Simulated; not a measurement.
# MgO (P6_3mc): a series of runs

The runs below take MgO through single point, equation of state, with LDA.

Program: an electronic-structure code. These are calculated values, not measurements. Logs are shortened: lines on timing, memory, paths and dates and some standing lists are left out, and cuts for length are marked.

## 1. The crystal as given

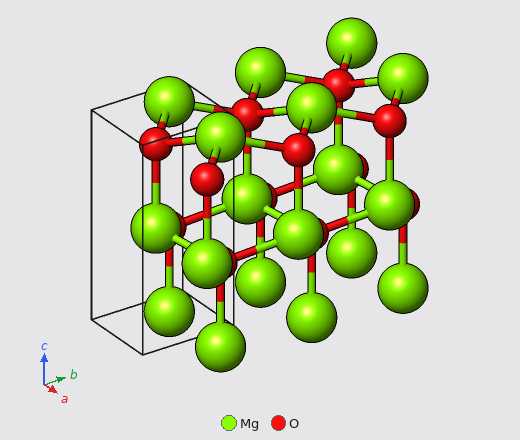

The structure, seen slightly off an axis (magnesium green, oxygen red).

Measurements of this composition are mostly on another form, of space group No. 225.

## 2. Single point, LDA, 11.10 Å³/atom (volume scaled by 0.94)

The input, input.yaml:

```yaml
crystal:
  lattice:
    - [3.2402621826, 0.0, 0.0]
    - [-1.6201310913, 2.806149365, 0.0]
    - [0.0, 0.0, 4.8811616653]
  atoms:
    - { symbol: Mg, position: [0.6666666667, 0.3333333333, 0.50215974] }
    - { symbol: Mg, position: [0.3333333333, 0.6666666667, 0.00215974] }
    - { symbol: O, position: [0.6666666667, 0.3333333333, 0.90244026] }
    - { symbol: O, position: [0.3333333333, 0.6666666667, 0.40244026] }
kpoints:
  mp_grid: { grid: [9, 9, 6] }
scf:
  occupations: { method: fermi_dirac, width: 0.05 }
hamiltonian:
  xc: lda
  pseudopotentials: { kind: all_electron, lapw: { basis_error: 0.002 } }
output:
  forces: true
  stress: true
  eigenvalues: true
```

Potentials or basis: all-electron LAPW, scalar-relativistic.

The run is started by

```
> dft run input.yaml --threads 2 --pin off --max-ram 6144MiB --backend cpu --events-out ev --progress --plain --runs-dir out
```

Standard output:

```text
Warning: RAYON_NUM_THREADS=2 ignored (pool sized by the plan → 2); use --threads N
LAPW: plane waves up to 9.550 Å⁻¹, error target 2.0e-3 eV per atom; small_component_spin mean_spin; O in spheres of 0.943 Å, 8 of its electrons in bands, Dirac shells []; Mg in spheres of 0.990 Å, 10 of its electrons in bands, Dirac shells [] (how accurate: hamiltonian.pseudopotentials.lapw.basis_error, Limitations)
Engine: dft, x86_64-unknown-linux-gnu
Pseudopotentials: kind: all_electron
Pseudopotential: Mg, LAPW, valence charge 10, lapw/all_electron/scalar/gaussian/Mg, Koelling and Harmon's equation, gaussian nucleus
Pseudopotential: O, LAPW, valence charge 8, lapw/all_electron/scalar/gaussian/O, Koelling and Harmon's equation, gaussian nucleus
Functional definition: SPW92
  exchange = slater_x
  correlation = pw_c
Crystal: 4 atoms, lattice volume = 44.383 Å³
Basis set: ecut = 347.46012546539447 eV, 627 PW (Γ), exchange–correlation at level 2
Bands: 22, of which v1, the nominal top of the filled ones, is band 18 counted from 1 (17 counted from 0)
Symmetry: 12 space group operations
Space group: P63mc (ITA 186), of the structure as read, at distance tolerance 3.5e-5 Å
k-points: 48 of 486 (time reversal used)
Non-local potential: Mg, projectors of the file, none
Non-local potential: O, projectors of the file, none
Initial density: superposition of atomic densities (chi_scale 0.1, normalization cell, long waves kept (reshape's long-wave potential 0.00 eV rms))
Initial wavefunctions: plane waves of lowest kinetic energy (no species holds an atomic orbital)
Functional: x = slater, c = lda
iter 1 solved again at ethr=2.19e-2 eV; its pass at ethr=1.00e-1 eV (dr2=7.87e0 eV) is discarded
SCF iter   1: F=—  HF=-14941.136294 eV  |F-HF|=—  |Δ(HF+E_count)|=         —  Δρ=1.21e-1  dr2=7.87e0  ethr=2.19e-2  ⟨swp⟩=2.0  Hψ=6889  notcnv=0
preconditioner: auto → Resta (q_TF=auto, 2.635 Å⁻¹)  ε∞=2.8  [insulator: Δε(μ)=6.463 eV  Ē_g=16.638 eV  σ=0.050 eV  W_gap=1.00  n_scr=22 (ndim 8)  ℏωp=22.3 eV  f_vac=0.000  D(μ)=0.00/eV (n_scr^D=0)  ε∞_Penn≈2.8]
iter 2 solved again at ethr=4.16e-4 eV; its pass at ethr=2.19e-2 eV (dr2=1.50e-1 eV) is discarded
SCF iter   2: F=—  HF=-14937.261194 eV  |F-HF|=—  |Δ(HF+E_count)|=    3.88e0  Δρ=2.38e-2  dr2=1.49e-1  ethr=4.16e-4  ⟨swp⟩=2.7  Hψ=5724  notcnv=0
SCF iter   3: F=—  HF=-14936.917570 eV  |F-HF|=—  |Δ(HF+E_count)|=   3.44e-1  Δρ=2.62e-2  dr2=4.17e-1  ethr=4.15e-4  ⟨swp⟩=3.0  Hψ=3571  notcnv=0
SCF iter   4: F=—  HF=-14936.820866 eV  |F-HF|=—  |Δ(HF+E_count)|=         —  Δρ=3.49e-3  dr2=2.18e-3  ethr=4.15e-4  ⟨swp⟩=3.0  Hψ=3379  notcnv=0
the basis was enlarged: its passes take 86.9 KiB over the memory plan, 2 of 2 planned eigensolver slots
SCF iter   5: F=—  HF=-14936.816665 eV  |F-HF|=—  |Δ(HF+E_count)|=   4.20e-3  Δρ=7.33e-4  dr2=2.01e-4  ethr=6.05e-6  ⟨swp⟩=3.0  Hψ=3285  notcnv=0
SCF iter   6: F=—  HF=-14936.816379 eV  |F-HF|=—  |Δ(HF+E_count)|=   2.85e-4  Δρ=4.41e-4  dr2=1.27e-4  ethr=5.58e-7  ⟨swp⟩=2.9  Hψ=3140  notcnv=0
SCF iter   7: F=—  HF=-14936.816358 eV  |F-HF|=—  |Δ(HF+E_count)|=   2.18e-5  Δρ=5.89e-5  dr2=2.03e-6  ethr=3.52e-7  ⟨swp⟩=2.0  Hψ=3024  notcnv=0
SCF iter   8: F=-14936.816358 eV  HF=-14936.816358 eV  |F-HF|=3.67e-9  |Δ(HF+E_count)|=   7.44e-7  Δρ=4.64e-6  dr2=1.22e-8  ethr=5.65e-9  ⟨swp⟩=3.0  Hψ=3282  notcnv=0
SCF 1 converged in 8 iterations: F = -14936.816358 eV  dr2 = 1.22e-8
SCF converged after 8 iterations
Free energy (F): -14936.816358 eV
Harris-Foulkes:  -14936.816358 eV  (|F-HF|=3.67e-9)
Internal energy: -14936.816358 eV  (E = F + TS)
E sigma→0 (E₀):  -14936.816358 eV
Fermi energy:    6.943729 eV
--- Per-component energies (eV) ---
  E_band       = -2635.747668
  E_kinetic    = 14927.481249
  E_xc         = -1296.241640
  E_electrostatic = -28568.055968  (all electrons and nuclei)
  E_smearing   = -0.000000  (= −TS)
  E_closure    = 0.000000  (closes the sum)
  E_atoms      = -14910.885914  (free atoms, spherical and without spin; not in F)
  Σ components = -14936.816358   (vs F -14936.816358, Δ=0.00e0)
  Basis errors (estimates in eV, not in F): energy 9.2e-4 per atom: plane waves 8.4e-4 (5.1e-4 summed), levels above the bands 3.0e-95, relativity 7.9e-9, radial functions 8.0e-5, core shells 8.4e-11; eigenvalues (radial functions only) 2.6e-5; not estimated: angular momenta, meshes, grids; target (lapw.basis_error) 2.0e-3; muffin-tin radii O 0.943 Å, Mg 0.990 Å
--- Forces (eV/Å), atoms counted from 1 ---
  atom   1  Mg     0.00000000     0.00000000    -0.02338470
  atom   2  Mg     0.00000000    -0.00000000    -0.02338470
  atom   3  O      0.00000000     0.00000000     0.02338952
  atom   4  O     -0.00000000    -0.00000000     0.02338952
  max |Σ_I F_I| component: 9.64e-6 eV/Å
--- Stress (GPa, compression-positive) ---
        4.243422       0.000000       0.000000
        0.000000       4.243422       0.000000
        0.000000       0.000000       3.396231
  P = ⅓ Tr σ = 3.9610 GPa (39.610 kbar)
--- Band table (eV; the first three rows and the last of 48) ---
  k-point 0: bands = ["-493.7416", "-493.7416", "-65.7369", "-65.7303", "-33.2209", "-33.1569", "-33.1569", "-33.1552", "-33.1452", "-33.1452", "-11.1429", "-10.1579", "1.5269", "4.2222", "4.2222", "4.5753", "4.5753", "5.0535", "8.7629", "13.8397", "15.7074", "19.3294"]
  k-point 1: bands = ["-493.7416", "-493.7416", "-65.7365", "-65.7307", "-33.2166", "-33.1597", "-33.1561", "-33.1561", "-33.1460", "-33.1460", "-11.0815", "-10.2292", "1.6918", "4.2447", "4.2447", "4.5505", "4.5505", "4.6407", "9.2123", "13.3621", "16.2065", "19.3446"]
  k-point 2: bands = ["-493.7416", "-493.7416", "-65.7352", "-65.7319", "-33.2047", "-33.1719", "-33.1540", "-33.1540", "-33.1481", "-33.1481", "-10.9108", "-10.4195", "2.1668", "3.7826", "4.3071", "4.3071", "4.4835", "4.4835", "10.1920", "12.4109", "17.2555", "19.4776"]
  k-point 47: bands = ["-493.7416", "-493.7416", "-65.7310", "-65.7310", "-33.2055", "-33.2055", "-33.1712", "-33.1712", "-33.1598", "-33.1598", "-10.1185", "-10.1185", "2.2260", "2.2260", "2.7684", "2.7684", "4.6498", "4.6498", "13.5847", "13.5847", "15.1877", "15.1877"]
```

It took 12 s on 2 threads of AMD EPYC 7R43 (Zen 3), shared host; peak memory 0.38 GiB.

Results:

| Item | Value |
| --- | --- |
| Free energy | -14936.8164 eV |
| Pressure | 4.0 GPa |
| Largest force | 0.023 eV/Å |
| Band gap on the k mesh | 3.71 eV, direct |

Caveat: an odd mesh through Γ misses points on the zone boundary, where band edges often lie.

## 3. Single point, LDA, 11.33 Å³/atom (volume scaled by 0.96)

input.yaml, as its differences from that of step 2:

```diff
@@ -2,5 +2,5 @@
   lattice:
-    - [3.2402621826, 0.0, 0.0]
-    - [-1.6201310913, 2.806149365, 0.0]
-    - [0.0, 0.0, 4.8811616653]
+    - [3.2630816822, 0.0, 0.0]
+    - [-1.6315408411, 2.8259116314, 0.0]
+    - [0.0, 0.0, 4.9155371758]
   atoms:
```

Potentials or basis: all-electron LAPW, scalar-relativistic.

The run is started by

```
> dft run input.yaml --threads 2 --pin off --max-ram 6144MiB --backend cpu --events-out ev --progress --plain --runs-dir out
```

Run time: 11 s. Hardware: 2 threads of AMD EPYC 7R43 (Zen 3), shared host; peak memory 0.37 GiB.

Results (log left out):

| Property | Result |
| --- | --- |
| Free energy | -14936.8308 eV |
| Pressure | 1.0 GPa |
| Band gap on the k mesh | 3.59 eV, direct |

Caveat: an odd mesh through Γ misses points on the zone boundary, where band edges often lie.

## 4. Single point, LDA, 11.57 Å³/atom (volume scaled by 0.98)

input.yaml, as its differences from that of step 3:

```diff
@@ -2,5 +2,5 @@
   lattice:
-    - [3.2630816822, 0.0, 0.0]
-    - [-1.6315408411, 2.8259116314, 0.0]
-    - [0.0, 0.0, 4.9155371758]
+    - [3.2855864049, 0.0, 0.0]
+    - [-1.6427932025, 2.845401293, 0.0]
+    - [0.0, 0.0, 4.9494385035]
   atoms:
```

The run is started by

```
> dft run input.yaml --threads 2 --pin off --max-ram 6144MiB --backend cpu --events-out ev --progress --plain --runs-dir out
```

Run time: 11 s. Hardware: 2 threads of AMD EPYC 7R43 (Zen 3), shared host; peak memory 0.38 GiB.

It converged, with:

```
Free energy            : -14936.8286 eV
Pressure               : -1.7 GPa
Largest force          : 0.019 eV/Å
Band gap on the k mesh : 3.47 eV, direct
```

Caveat: an odd mesh through Γ misses points on the zone boundary, where band edges often lie.

## 5. Single point, LDA, 11.80 Å³/atom

input.yaml, as its differences from that of step 4:

```diff
@@ -2,5 +2,5 @@
   lattice:
-    - [3.2855864049, 0.0, 0.0]
-    - [-1.6427932025, 2.845401293, 0.0]
-    - [0.0, 0.0, 4.9494385035]
+    - [3.3077869865, 0.0, 0.0]
+    - [-1.6538934933, 2.8646275606, 0.0]
+    - [0.0, 0.0, 4.98288167]
   atoms:
```

The run is started by

```
> dft run input.yaml --threads 2 --pin off --max-ram 6144MiB --backend cpu --events-out ev --progress --plain --runs-dir out
```

Wall time 11 s (2 threads of AMD EPYC 7R43 (Zen 3), shared host); peak memory 0.36 GiB.

It converged, with:

| Property | Result |
| --- | --- |
| Free energy | -14936.8115 eV |
| Pressure | -4.1 GPa |
| Largest force | 0.038 eV/Å |
| Band gap on the k mesh | 3.36 eV, direct |

Caveat: an odd mesh through Γ misses points on the zone boundary, where band edges often lie.

## 6. Single point, LDA, 12.04 Å³/atom (volume scaled by 1.02)

input.yaml, as its differences from that of step 5:

```diff
@@ -2,5 +2,5 @@
   lattice:
-    - [3.3077869865, 0.0, 0.0]
-    - [-1.6538934933, 2.8646275606, 0.0]
-    - [0.0, 0.0, 4.98288167]
+    - [3.329693499, 0.0, 0.0]
+    - [-1.6648467495, 2.8835991569, 0.0]
+    - [0.0, 0.0, 5.0158818481]
   atoms:
```

Potentials or basis: all-electron LAPW, scalar-relativistic.

The run is started by

```
> dft run input.yaml --threads 2 --pin off --max-ram 6144MiB --backend cpu --events-out ev --progress --plain --runs-dir out
```

Run time: 11 s. Hardware: 2 threads of AMD EPYC 7R43 (Zen 3), shared host; peak memory 0.38 GiB.

It converged, with:

| Quantity | Value |
| --- | --- |
| Free energy | -14936.7809 eV |
| Pressure | -6.2 GPa |
| Largest force | 0.056 eV/Å |
| Band gap on the k mesh | 3.25 eV, direct |

Caveat: an odd mesh through Γ misses points on the zone boundary, where band edges often lie.

## 7. Single point, LDA, 12.28 Å³/atom (volume scaled by 1.04)

input.yaml, as its differences from that of step 6:

```diff
@@ -2,5 +2,5 @@
   lattice:
-    - [3.329693499, 0.0, 0.0]
-    - [-1.6648467495, 2.8835991569, 0.0]
-    - [0.0, 0.0, 5.0158818481]
+    - [3.3513154912, 0.0, 0.0]
+    - [-1.6756577457, 2.9023243515, 0.0]
+    - [0.0, 0.0, 5.0484534221]
   atoms:
```

The run is started by

```
> dft run input.yaml --threads 2 --pin off --max-ram 6144MiB --backend cpu --events-out ev --progress --plain --runs-dir out
```

Wall time 12 s (2 threads of AMD EPYC 7R43 (Zen 3), shared host); peak memory 0.35 GiB.

It converged, with:

```yaml
Free_energy: -14936.7382 eV
Pressure: -8.2 GPa
Largest_force: 0.072 eV/Å
Band_gap_on_the_k_mesh: 3.15 eV, direct
```

Caveat: an odd mesh through Γ misses points on the zone boundary, where band edges often lie.

## 8. Single point, LDA, 12.51 Å³/atom (volume scaled by 1.06)

input.yaml, as its differences from that of step 7:

```diff
@@ -2,5 +2,5 @@
   lattice:
-    - [3.3513154912, 0.0, 0.0]
-    - [-1.6756577457, 2.9023243515, 0.0]
-    - [0.0, 0.0, 5.0484534221]
+    - [3.3726620253, 0.0, 0.0]
+    - [-1.6863310127, 2.9208109923, 0.0]
+    - [0.0, 0.0, 5.0806100433]
   atoms:
```

The run is started by

```
> dft run input.yaml --threads 2 --pin off --max-ram 6144MiB --backend cpu --events-out ev --progress --plain --runs-dir out
```

Run time: 12 s. Hardware: 2 threads of AMD EPYC 7R43 (Zen 3), shared host; peak memory 0.38 GiB.

It converged, with:

```
Free energy            : -14936.6845 eV
Pressure               : -10.0 GPa
Largest force          : 0.087 eV/Å
Band gap on the k mesh : 3.05 eV, direct
```

Caveat: an odd mesh through Γ misses points on the zone boundary, where band edges often lie.

## 9. Equation of state, LDA

Potentials or basis: all-electron LAPW, scalar-relativistic.

This step only gathers the single runs of the series.

Results:

```
Equilibrium volume                        : 11.42 Å³/atom
Bulk modulus at fixed shape and positions : 131 GPa
Pressure derivative of the bulk modulus   : 4.0
```

Energy against volume, from the lowest point:
| volume (Å³/atom) | energy (meV/atom) |
| --- | --- |
| 11.096 | 3.60 |
| 11.332 | 0.00 |
| 11.568 | 0.54 |
| 11.804 | 4.82 |
| 12.040 | 12.47 |
| 12.276 | 23.15 |
| 12.512 | 36.57 |

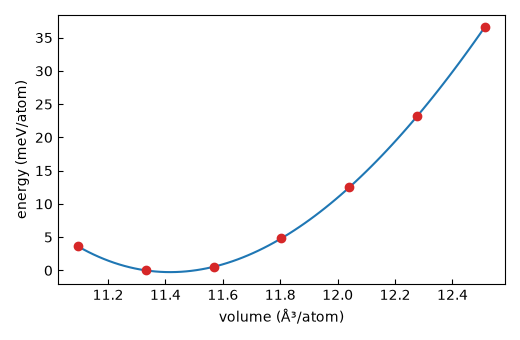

The points and the Birch-Murnaghan fit.

Caveat: the cell was scaled at fixed shape and fractional positions, which overstates the stiffness of a crystal with free parameters, most of all of layers and chains.
